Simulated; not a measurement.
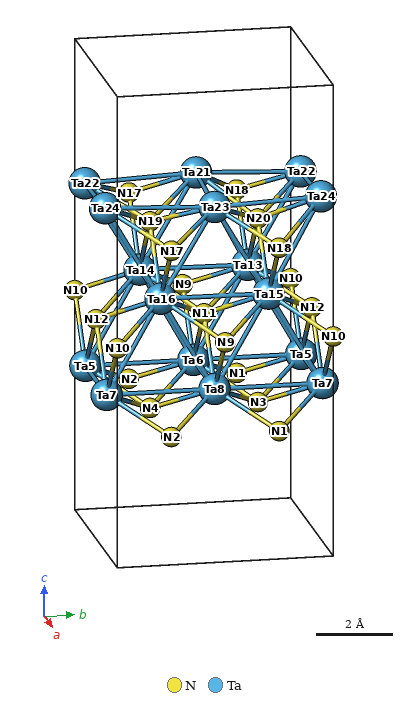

**Figure 1.** The input geometry (ball-and-stick view of the cell of the calculation, with the vacuum cut short, seen slightly off an axis; atoms are numbered from 1 in the order of the input). An atom can appear more than once, as a periodic image.

# Single-point calculation of TaN (part 1 of 2)

The run: single-point calculation of TaN (slab, 24 atoms in the cell). Method and program: DFT PBE+D3(BJ), scalar-relativistic, plane waves, PAW, no spin polarisation.

The structure derives from an entry of the Crystallography Open Database. It belongs to a series of runs on one base structure; here: the slab at its places in the relaxed adsorbed structure. Figures and captions count atoms from 1; the log counts them from 0 in places.

## Output
```
Engine: dft, x86_64-unknown-linux-gnu
Pseudopotentials: kind: paw
Pseudopotential: N, paw, valence charge 5, recommended cutoff 420 eV (normal), N.paw
Pseudopotential: Ta, paw, valence charge 13, recommended cutoff 420 eV (normal), Ta.paw
Functional definition: PBE
  parameter kappa = 0.804
  parameter beta = 0.06672455060314922
  exchange = pbe_x(kappa = kappa, mu = beta*pi^2/3)
  correlation = pbe_c(beta = beta)
Crystal: 24 atoms, lattice volume = 881.852 Å³
Basis set: ecut = 420 eV, 17251 PW (Γ), exchange–correlation on 80×80×360 points (8 copies of the dense FFT grid, shifted against one another)
Bands: 132, of which v1, the nominal top of the filled ones, is band 108 counted from 1 (107 counted from 0)
Symmetry: 1 space group operations
Space group: P1 (ITA 1), of the structure as read, at distance tolerance 9.6e-5 Å
k-points: 5 of 9 (time reversal used)
Non-local potential: N, projectors of the file, l = 0: 2, l = 1: 2, l = 2: 1
Non-local potential: Ta, projectors of the file, l = 0: 3, l = 1: 2, l = 2: 2, l = 3: 1
PAW form: soft (Blöchl's): semilocal exchange-correlation on the pseudo side does not see the compensation charge
PAW one-centre angular grid: N, 110 points (default); XC on 64 Gauss nodes
PAW one-centre angular grid: Ta, 590 points (default); XC on 64 Gauss nodes
Initial density: superposition of atomic densities (neutral atoms: chi_scale 0, normalization atom), corrected by the library's trained network
Initial wavefunctions: pseudopotential atomic-orbital guess
Functional: x = pbe(κ = 0.804, μ = 0.2195149727645171), c = pbe(β = 0.06672455060314922)
SCF iter   1: F=—  HF=-123818.872547 eV  |F-HF|=—  |Δ(HF+E_count)|=         —  Δρ=1.25e-2  dr2=3.34e1  ethr=1.77e-3  p=-0.108 e·Å  D=-2.21e-2 V/Å  ΔV_dip=0.58 eV  dr2_dipole=1.11e1  V_vac-E_F(+/−)=5.60/5.02 eV  ⟨swp⟩=10.0  Hψ=3476  notcnv=0  defer=2
efield: sawtooth ramp at fractional position 0.9015 (placed from the atoms, in the widest stretch of the axis that holds none; the zero of the levels goes with the place), width 0.0400; the density the first Hamiltonian is built on has a dipole p = -0.108 e·Å; the dipole correction subtracts the counter field D = -2.21e-2 V/Å, which shifts the + side's vacuum level by +0.58 eV against the − side's; the planar-averaged density in the ramp window peaks in size at 3.7e-6 e/Å³
preconditioner: auto → LDOS  [metal: Δε(μ)=0.109 eV  Ē_g=8.770 eV  σ=0.100 eV  W_gap=0.45  n_scr=130 (ndim 8)  ℏωp=13.7 eV  f_vac=0.632  D(μ)=12.89/eV (n_scr^D=76)  β→1.0]
SCF iter   2: F=—  HF=-123817.696498 eV  |F-HF|=—  |Δ(HF+E_count)|=    1.18e0  Δρ=9.66e-3  dr2=5.54e0  ethr=1.77e-3  p=0.048 e·Å  D=9.92e-3 V/Å  ΔV_dip=-0.26 eV  dr2_dipole=1.66e0  V_vac-E_F(+/−)=5.41/5.67 eV  ⟨swp⟩=3.0  Hψ=968  notcnv=0  defer=86
SCF iter   3: F=—  HF=-123817.602341 eV  |F-HF|=—  |Δ(HF+E_count)|=   9.42e-2  Δρ=9.87e-3  dr2=1.91e0  ethr=1.77e-3  p=0.171 e·Å  D=3.50e-2 V/Å  ΔV_dip=-0.91 eV  dr2_dipole=3.38e-1  V_vac-E_F(+/−)=5.37/6.29 eV  ⟨swp⟩=2.6  Hψ=1027  notcnv=0  defer=87
SCF iter   4: F=—  HF=-123817.419766 eV  |F-HF|=—  |Δ(HF+E_count)|=   1.83e-1  Δρ=3.68e-3  dr2=8.06e-1  ethr=8.85e-4  p=0.220 e·Å  D=4.52e-2 V/Å  ΔV_dip=-1.18 eV  dr2_dipole=2.72e-1  V_vac-E_F(+/−)=5.27/6.45 eV  ⟨swp⟩=2.4  Hψ=895  notcnv=0  defer=90
SCF iter   5: F=—  HF=-123817.388919 eV  |F-HF|=—  |Δ(HF+E_count)|=   3.08e-2  Δρ=1.00e-3  dr2=2.34e-2  ethr=3.73e-4  p=0.183 e·Å  D=3.75e-2 V/Å  ΔV_dip=-0.98 eV  dr2_dipole=4.70e-3  V_vac-E_F(+/−)=5.34/6.32 eV  ⟨swp⟩=2.4  Hψ=748  notcnv=0  defer=88
SCF iter   6: F=—  HF=-123817.388840 eV  |F-HF|=—  |Δ(HF+E_count)|=   7.88e-5  Δρ=3.35e-4  dr2=6.57e-3  ethr=1.08e-5  p=0.176 e·Å  D=3.62e-2 V/Å  ΔV_dip=-0.95 eV  dr2_dipole=1.92e-3  V_vac-E_F(+/−)=5.36/6.31 eV  ⟨swp⟩=2.0  Hψ=841  notcnv=0  defer=88
SCF iter   7: F=—  HF=-123817.388968 eV  |F-HF|=—  |Δ(HF+E_count)|=   1.28e-4  Δρ=1.70e-4  dr2=2.36e-3  ethr=3.04e-6  p=0.176 e·Å  D=3.61e-2 V/Å  ΔV_dip=-0.94 eV  dr2_dipole=7.21e-4  V_vac-E_F(+/−)=5.37/6.31 eV  ⟨swp⟩=1.4  Hψ=573  notcnv=0  defer=88
SCF iter   8: F=—  HF=-123817.388964 eV  |F-HF|=—  |Δ(HF+E_count)|=   4.68e-6  Δρ=6.78e-5  dr2=6.45e-5  ethr=1.09e-6  p=0.177 e·Å  D=3.64e-2 V/Å  ΔV_dip=-0.95 eV  dr2_dipole=3.90e-6  V_vac-E_F(+/−)=5.37/6.32 eV  ⟨swp⟩=2.0  Hψ=627  notcnv=0  defer=88
SCF iter   9: F=—  HF=-123817.388654 eV  |F-HF|=—  |Δ(HF+E_count)|=   3.10e-4  Δρ=3.31e-5  dr2=1.95e-5  ethr=2.99e-8  p=0.177 e·Å  D=3.63e-2 V/Å  ΔV_dip=-0.95 eV  dr2_dipole=2.71e-6  V_vac-E_F(+/−)=5.37/6.32 eV  ⟨swp⟩=2.8  Hψ=1199  notcnv=0  defer=87
SCF iter  10: F=—  HF=-123817.388656 eV  |F-HF|=—  |Δ(HF+E_count)|=   2.65e-6  Δρ=7.72e-6  dr2=1.43e-6  ethr=9.01e-9  p=0.177 e·Å  D=3.62e-2 V/Å  ΔV_dip=-0.95 eV  dr2_dipole=3.84e-7  V_vac-E_F(+/−)=5.37/6.32 eV  ⟨swp⟩=2.4  Hψ=876  notcnv=0  defer=87
SCF iter  11: F=—  HF=-123817.388657 eV  |F-HF|=—  |Δ(HF+E_count)|=   9.72e-7  Δρ=3.40e-6  dr2=2.70e-7  ethr=6.60e-10  p=0.177 e·Å  D=3.62e-2 V/Å  ΔV_dip=-0.95 eV  dr2_dipole=6.41e-8  V_vac-E_F(+/−)=5.37/6.32 eV  ⟨swp⟩=2.8  Hψ=1022  notcnv=0  defer=87
SCF iter  12: F=-123817.388658 eV  HF=-123817.388658 eV  |F-HF|=3.73e-8  |Δ(HF+E_count)|=   2.83e-7  Δρ=2.38e-6  dr2=7.28e-8  ethr=4.63e-11  p=0.176 e·Å  D=3.62e-2 V/Å  ΔV_dip=-0.95 eV  dr2_dipole=4.07e-10  V_vac-E_F(+/−)=5.37/6.32 eV  ⟨swp⟩=22.6  Hψ=4481  notcnv=0
SCF 1 converged in 12 iterations: F = -123817.388658 eV  dr2 = 7.28e-8
  greatest PAW one-centre occupation: 0.999 electrons in one spin orbital (limit 2), on the Ta atom at site 12 (counted from 0), in its partial waves of l = 0
```

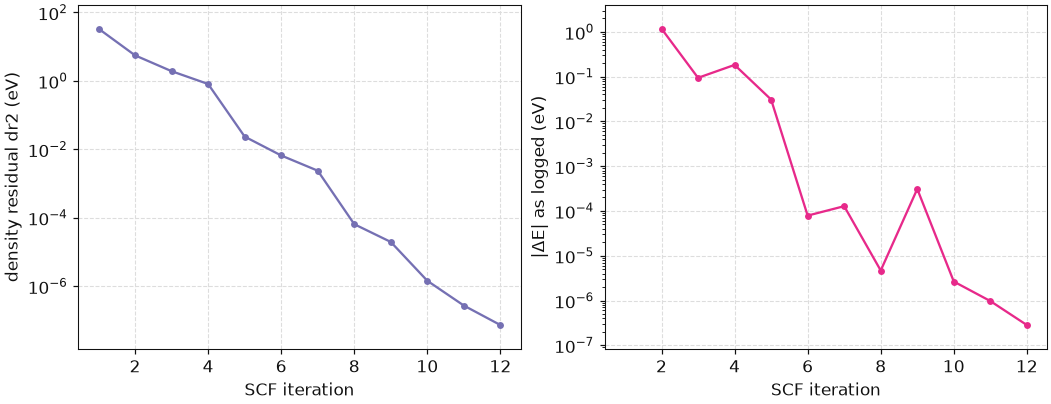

**Figure 2.** Convergence of the self-consistent field: density residual dr2 and size of the energy change against the SCF iteration. The residual falls at every step.

```
SCF converged after 12 iterations
Free energy (F): -123817.388658 eV
Harris-Foulkes:  -123817.388658 eV  (|F-HF|=3.73e-8)
Internal energy: -123817.337235 eV  (E = F + TS)
E sigma→0 (E₀):  -123817.362946 eV
Entropy (-TS):   -0.051423 eV (-2.143 meV/atom)
Fermi energy:    1.744874 eV
Dipole field:    D = 0.036229 V/Å  (p = 0.176558 e·Å, saw-weighted, corrected)
Work function:   Φ+ = 5.3729 eV   Φ− = 6.3196 eV
Levels:          The Fermi level and band energies are counted from a zero that moves with the ramp; work functions are not
--- Per-component energies (eV) ---
  E_band       = -4475.291265
  E_kinetic    = 5945.835527
  E_local      = -284589.642116  (includes V_loc(G=0)·N_el)
  E_nonlocal   = 716.010796
  E_hartree    = 139199.518680
  E_xc         = -3339.805987
  E_vxc        = -3361.804605  (∫ρ·V_xc dr)
  E_paw        = -102284.280088  (= ΣΔE_a)
  E_vpaw       = -1583.537500  (= ΣTr[D̂ρ^β])
  E_aug_tail   = 0.002480  (compensation charges beyond the density's cutoff)
  E_efield     = 0.003198  (sawtooth field / dipole correction)
  E_vefield    = -1.186680  (∫n·V_field dr)
  E_ewald      = 120542.702935
  E_disp       = -7.682661  (pairwise vdW)
  E_smearing   = -0.051423  (= −TS)
  E_closure    = 0.000000  (closes the sum)
  Σ components = -123817.388658   (vs F -123817.388658, Δ=0.00e0)
--- Forces (eV/Å), atoms counted from 1 ---
  atom   1  N     -0.01927034    -0.00000797     2.98644654
  atom   2  N     -0.01611877    -0.00090228     3.01826082
  atom   3  N      0.01926030     0.00061243     2.98657678
  atom   4  N      0.01622912    -0.00150839     3.01801558
  atom   5  Ta     0.00353958     0.02334313    -3.39700440
  atom   6  Ta     0.00017524    -0.01444629    -3.27615955
  atom   7  Ta    -0.00416660     0.02186244    -3.27300897
  atom   8  Ta    -0.00024205    -0.02802597    -3.40488755
  atom   9  N     -0.00979364    -0.06415920     0.32178484
  atom  10  N     -0.00809051     0.06196646     0.33758331
  atom  11  N      0.00533400    -0.06505684     0.32506145
  atom  12  N      0.00485301     0.06483682     0.33025056
  atom  13  Ta    -0.00422260    -0.02075417     0.13541647
  atom  14  Ta     0.03771197     0.01049187     0.06183328
  atom  15  Ta    -0.01593394     0.02304678     0.04940469
  atom  16  Ta    -0.01801183    -0.02752162    -0.06076864
  atom  17  N     -0.15015704    -0.00013945    -0.34434759
  atom  18  N     -0.15319859     0.06661876    -0.02382026
  atom  19  N      0.14349395     0.03963275    -0.37766094
  atom  20  N      0.18603671     0.01038819    -0.01982233
  atom  21  Ta    -0.10594170    -0.58666735    -0.22452654
  atom  22  Ta     0.01603214     0.12747663     0.38247793
  atom  23  Ta     0.09102443     0.06703341     0.51243765
  atom  24  Ta    -0.01853987     0.29190367    -0.06371807
  max |Σ_I F_I| component: 1.75e-4 eV/Å
--- Band table (eV; the first three rows and the last of 5) ---
  k-point 0: bands = ["-66.6295", "-66.6140", "-66.4891", "-66.4759", "-66.3718", "-66.3235", "-66.3134", "-66.2946", "-66.2635", "-66.2593", "-66.2412", "-66.2140", "-33.6863", "-33.6494", "-33.5263", "-33.4898", "-33.4797", "-33.4753", "-33.4177", "-33.3745", "-33.3211", "-33.2753", "-33.2318", "-33.1504", "-33.1218", "-33.1125", "-33.0663", "-33.0086", "-32.9470", "-32.9223", "-32.8973", "-32.8547", "-32.8310", "-32.7997", "-32.7843", "-32.7603", "-32.7152", "-32.6865", "-32.6473", "-32.6417", "-32.6125", "-32.5728", "-32.5662", "-32.5263", "-32.4027", "-32.3661", "-32.3379", "-32.2810", "-15.2612", "-14.2053", "-13.9191", "-13.6359", "-13.5927", "-13.5526", "-13.3172", "-13.2322", "-12.3162", "-11.5139", "-10.9863", "-10.9244", "-6.7558", "-5.9920", "-5.8293", "-5.6824", "-5.5903", "-5.1578", "-4.9985", "-4.9877", "-4.7275", "-4.4517", "-4.0409", "-3.8497", "-3.7068", "-3.4850", "-3.2883", "-3.2805", "-3.1165", "-2.9307", "-2.7307", "-2.5722", "-2.4788", "-2.3665", "-2.3554", "-2.1983", "-1.9219", "-1.7050", "-1.6446", "-1.5842", "-1.5670", "-1.4338", "-1.2317", "-1.0344", "-0.9532", "-0.8974", "-0.6734", "-0.1382", "0.0657", "0.4929", "0.6130", "0.6921", "0.8201", "0.9213", "0.9653", "1.0029", "1.0641", "1.1739", "1.7171", "1.8902", "2.0648", "2.6773", "2.8878", "3.1851", "3.3008", "3.3370", "3.7926", "4.1443", "4.3556", "4.4698", "4.8538", "5.0216", "5.0540", "5.0611", "5.1365", "5.1851", "5.4295", "5.4946", "5.5045", "5.5425", "5.5844", "5.6525", "5.7158", "5.9016"]
```

Run time: the PBE+D3(BJ) single point behind this (24 atoms in its input) took 13 s of wall time on 4 threads of Intel Xeon Platinum 8488C (Sapphire Rapids), with a peak memory of 2.2 GiB. Launch command: `dft run input.yaml --threads 4 --pin off --max-ram 10240MiB --backend cpu --events-out ev --progress --plain --runs-dir out`. The host was shared, so the time is rough. The program was a development build.
